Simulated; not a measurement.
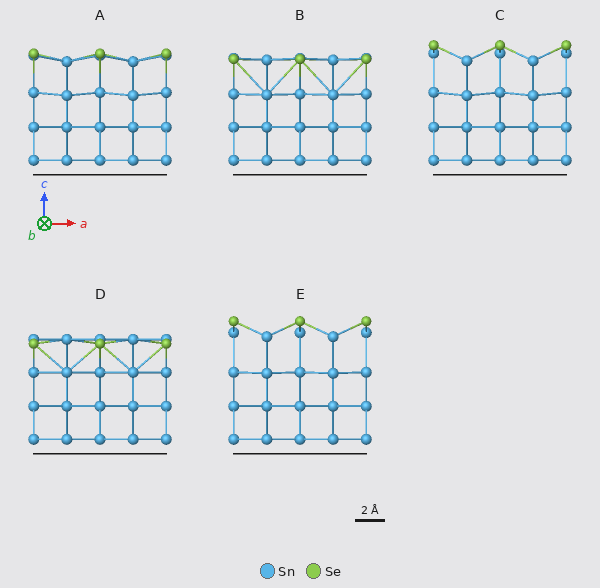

5 geometries from one constrained relaxation of a slab of composition Sn8Se (cut from the Fd-3m phase), in shuffled order. Style: ball-and-stick. Shown: the 2 × 1 repeat of the cell, outlined in the plane, without the vacuum, along the b axis.

Case: Se put at a hollow Sn-Sn-Sn site. The slab is the (1 1 0) face of Sn with Se on it. 4 atoms are held fixed.

Level of theory: DFT PBEsol, scalar-relativistic, plane waves, PAW. Settings: plane-wave cutoff 420 eV; k-point mesh 6 × 5 × 1; occupations gaussian; smearing width 0.1 eV; no spin polarisation; dipole correction; atoms relaxed in a fixed cell; force threshold 0.03 eV/Å; at most 70 steps.

### Order the frames from highest to lowest energy.

D, B, A, C, E. They are steps 0, 2, 4, 7, 11, at +1.180 eV per cell of the calculation, +0.555 eV per cell of the calculation, +0.270 eV per cell of the calculation, +41.4 meV per cell of the calculation relative to the last. The energy falls by 1.180 eV per cell of the calculation in 11 geometry steps. The largest force component left free by the constraints goes from 1.8 to 0.026 eV/Å. The atom that moves furthest is the Se atom (1.57 Å along the normal (+c)). Largest moves by element: Se 1.57 Å, Sn 0.85 Å. The lattice vectors keep their values. Some distances before and after: Se–Sn 2.592 → 3.965 Å, Se–Sn 3.061 → 4.310 Å, Se–Sn 3.279 → 3.992 Å, Sn–Sn 2.828 → 3.470 Å. Near contacts open: Se–Sn (2.59 → 3.97 Å). Among the angles between lasting bonds that change: Sn–Sn–Se 65.3° → 95.7°, Sn–Sn–Sn 110.0° → 128.6°, Sn–Sn–Sn 109.6° → 101.7°. Cost: 7.2 min on 2 threads of Arm Neoverse V2 (shared host), peak memory 1.4 GiB.

Limits of the set-up: the periodic images lie only 4.6 Å apart, so the values are limited by the cell's size.
